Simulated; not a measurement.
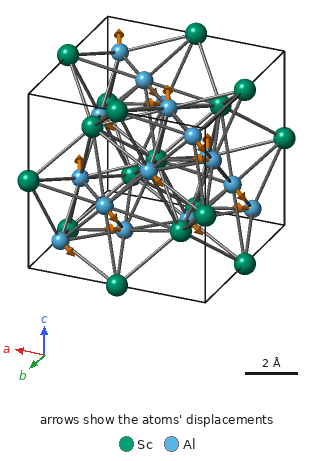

One vibrational mode of a crystal of ScAl$_{2}$ at the zone centre. The orange arrows give the relative displacements of the atoms. Style: ball-and-stick. Shown: the conventional cell (4 times the calculation's cell), from a free direction. Lengths and directions refer to the drawn axes.

Level of theory: DFT PBEsol, scalar-relativistic, plane waves, PAW. (plane-wave cutoff 420 eV; k-point mesh 8 × 8 × 8; occupations fermi dirac; smearing width 0.15 eV; no spin polarisation)

The frequencies depend somewhat on the k-mesh and the smearing.

Q: What mode is this, and where does it lie in the spectrum?

A: This is the T₁u mode (triply degenerate; one member of the set is drawn) at 10.6 THz, optical level 5 of 6, counted from below, infrared-active by symmetry. The Sc atoms hardly move. In this calculation the crystal has no gap, so free carriers would screen its infrared response.

Run time: the PBEsol phonon run behind this took 39 s (wall time) on 2 threads of Intel Xeon Platinum 8488C (Sapphire Rapids), with a peak memory of 1.7 GiB. The host was shared, and the program was a development build.
